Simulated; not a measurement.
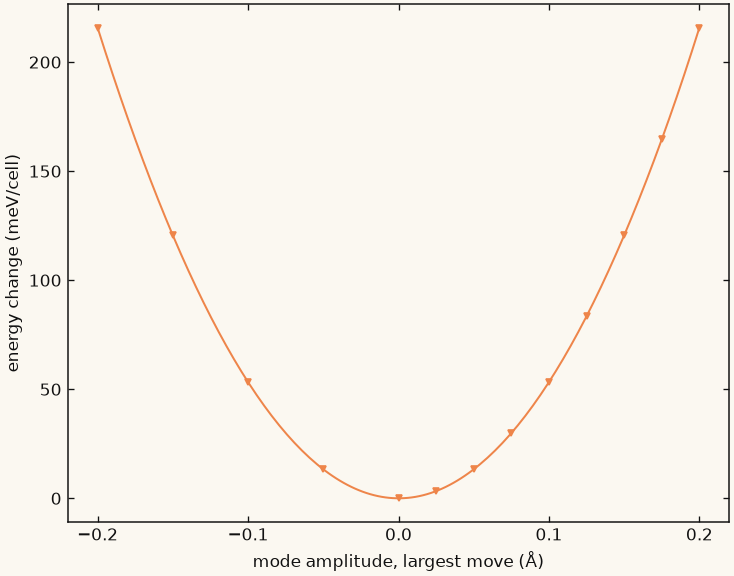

The plot gives the computed energy change against mode amplitude for SnO, space group P4/nmm (No. 129).

The given structure:
```yaml
crystal:
  lattice:
    - [3.83710, 0.00000, 0.00000]
    - [0.00000, 3.83710, 0.00000]
    - [0.00000, 0.00000, 4.76213]
  atoms:
    - { symbol: Sn, position: [0.00000, 0.50000, 0.24324] }
    - { symbol: Sn, position: [0.50000, 0.00000, 0.75676] }
    - { symbol: O, position: [0.00000, 0.00000, 0.00000] }
    - { symbol: O, position: [0.50000, 0.50000, 0.00000] }
```

Displacement pattern for amplitude 1 (x, y, z for each atom, in the order of the cell):
| atom | x | y | z |
| --- | --- | --- | --- |
| Sn1 | 0.71 | 0.71 | 0.00 |
| Sn2 | −0.71 | −0.71 | 0.00 |
| O3 | −0.10 | 0.10 | 0.00 |
| O4 | 0.10 | −0.10 | 0.00 |

Method: a normal mode of the cell frozen into a crystal at growing amplitude, by plane-wave density functional theory with PAW datasets, free energies less that of the undisturbed cell, pressure positive in compression; scalar-relativistic. Level: PBE with D3(BJ), no spin polarisation.

wave cutoff 420 eV; k mesh 12×12×10; occupations Gaussian; smearing width 0.15 eV; k shift (0, 0, 0) (mesh steps); start relaxed.

The points at mode amplitude −0.15, −0.05, 0.1 and 0.2 follow from computed ones by symmetry.

From this curve and the settings, what does the calculation give for the force along the mode and pressure at the same points?

The force along the mode falls from 2.19 eV/Å at mode amplitude −0.200 Å to −2.19 eV/Å at 0.200 Å, and changes sign near 0.000 Å. The pressure goes from 1.806 GPa at mode amplitude −0.200 Å to 1.806 GPa at 0.200 Å, not monotonically, with a low of −0.007 GPa at 0.000 Å.

```csv
"mode amplitude, largest move (Å)",force along the mode (eV/Å),pressure (GPa)
-0.200,2.19,1.806
-0.150,1.62,1.016
-0.100,1.07,0.449
-0.050,0.53,0.107
0.000,0.00,-0.007
0.025,-0.27,0.022
0.050,-0.53,0.107
0.075,-0.80,0.250
0.100,-1.07,0.449
0.125,-1.34,0.704
0.150,-1.62,1.016
0.175,-1.90,1.383
0.200,-2.19,1.806
```

Cost: 9 of the runs behind this (PBE+D3(BJ) single point; inputs of 4 atoms) took 10 to 19 s of wall time each (median 14 s), on 2 threads of AMD EPYC 7R43 (Zen 3) or Arm Neoverse V1. Launch command: `dft run input.yaml --threads 2 --pin off --max-ram 5120MiB --backend cpu --events-out ev --progress --plain --runs-dir out`. The hosts were shared with other jobs. The program was a development build.
